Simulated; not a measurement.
Read the following structure.

```cif
data_structure
_symmetry_space_group_name_H-M 'P 1'
_symmetry_Int_Tables_number 1
_cell_length_a 2.7789
_cell_length_b 2.7789
_cell_length_c 3.5600
_cell_angle_alpha 90.000
_cell_angle_beta 90.000
_cell_angle_gamma 90.000
_cell_volume 27.49
loop_
_atom_site_label
_atom_site_type_symbol
_atom_site_fract_x
_atom_site_fract_y
_atom_site_fract_z
_atom_site_occupancy
Mn1 Mn 0.00000 0.00000 0.00000 1
Rh1 Rh 0.50000 0.50000 0.50000 1
```

Summarise the structure in words.

The structure is one of MnRh. The structure has P4/mmm (No. 123) symmetry and a primitive tetragonal lattice. It adopts the structure known as CuAu (L1₀) type. One cell contains 1 Mn, 1 Rh, 2 atoms in all. The Mn atoms are each bonded to eight Rh and four Mn in a cuboctahedral arrangement (2.65 Å to Rh, 2.78 Å to Mn). About every Rh there are eight Mn and four Rh in a cuboctahedral arrangement (2.65 Å to Mn, 2.78 Å to Rh). The bonds build a three-dimensional framework.

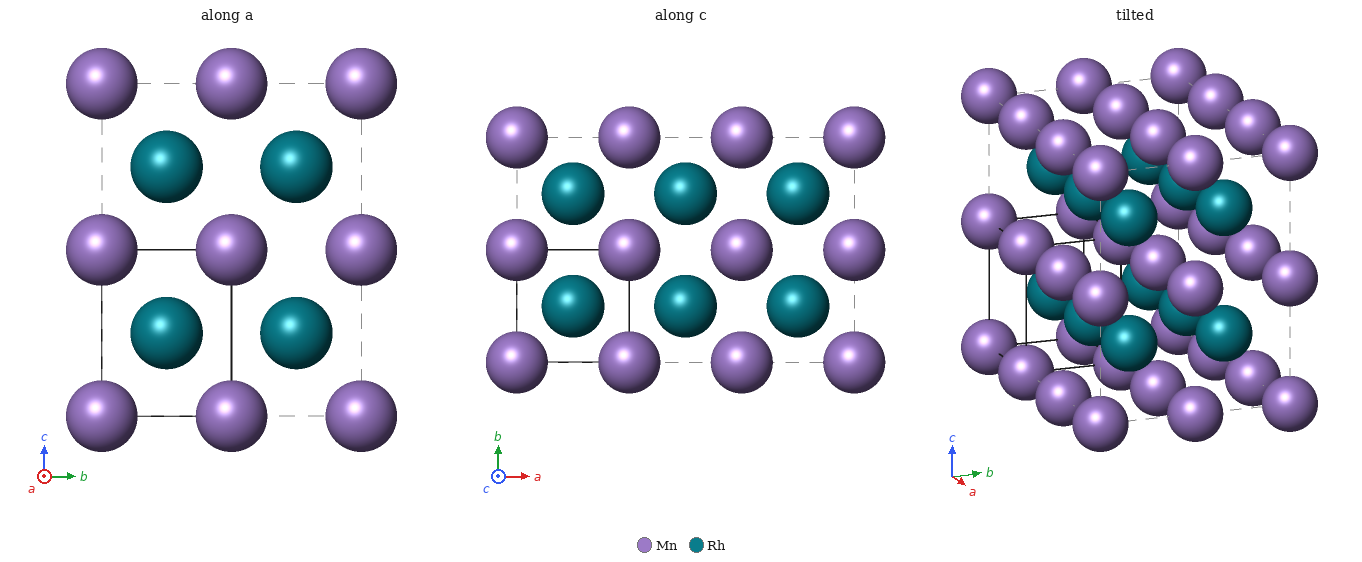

We look at a spheres-only model of the crystal along the a axis, along the c axis and slightly off an axis. A block of 3×2×2 cells is shown, with one conventional unit cell in solid outline.

Origin of the cell: a structure as deposited in the Crystallography Open Database. Earlier steps of the study may have refined or changed the cell and positions. It went into a calculation with the program.

Run time: the run behind this (2 atoms in its input) took 24 s of wall time on 4 threads of Arm Neoverse N1, with a peak memory of 0.58 GiB. The command was `dft run input.yaml --threads 4 --pin off --max-ram 8192MiB --backend cpu --events-out ev --progress --plain --runs-dir out`. The host was shared, and the program was a development build.
